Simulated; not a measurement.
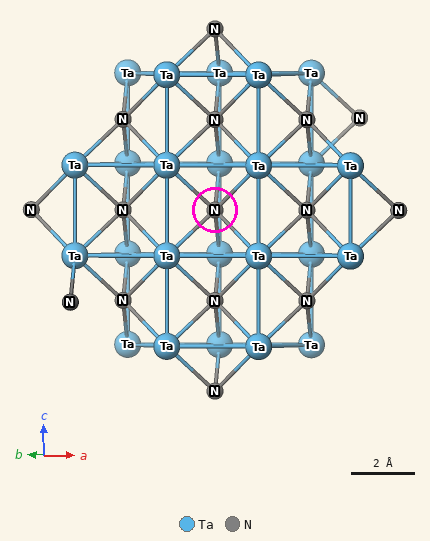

Perfect TaN. Style: ball-and-stick. Shown: the atoms within 6.0 Å of one point, in a slice 4.2 Å thick across the line of sight, from a free direction.

The calculation used an electronic-structure code, DFT PBE, scalar-relativistic, plane waves, PAW. (plane-wave cutoff 420 eV; k-point mesh 5 × 5 × 5; occupations gaussian; smearing width 0.1 eV; no spin polarisation) The cell is small and the k-mesh coarse, so the numbers are rough. The axes drawn are those of the host's conventional cell.

A nitrogen atom is taken out (a vacancy) at the ringed place, in charge state 0. The supercell has 32 sites, and the atoms are relaxed at the host's cell.

Question: How do the neighbours respond?

Answer: Around the empty N site the host had 6 Ta at 2.24 Å; after relaxation the nearest atoms are 6 Ta at 2.24 to 2.25 Å. Relaxing the atoms from the host's sites lowers the energy by 0.02 eV. At a tolerance of 0.02 Å the relaxed supercell has space group Fmm2.

The relaxed defect, seen from the same direction:

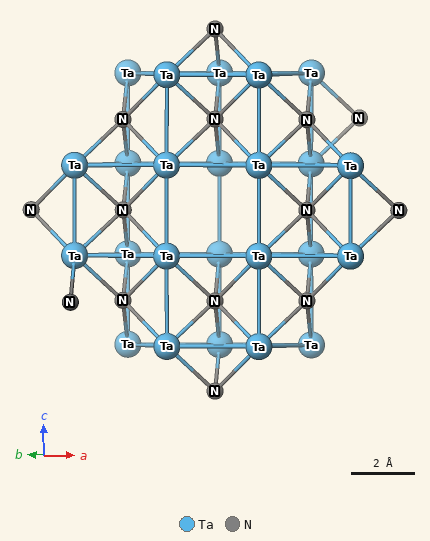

Wall times, where recorded: PBE single point (32 atoms), 81 s on 4 threads of Arm Neoverse V1; PBE relaxation (31 atoms), 89 s on 4 threads of AMD EPYC 9R45 (Zen 5). This isn't a like-for-like benchmark. The machines were shared, so the times are rough. The program was a development build.
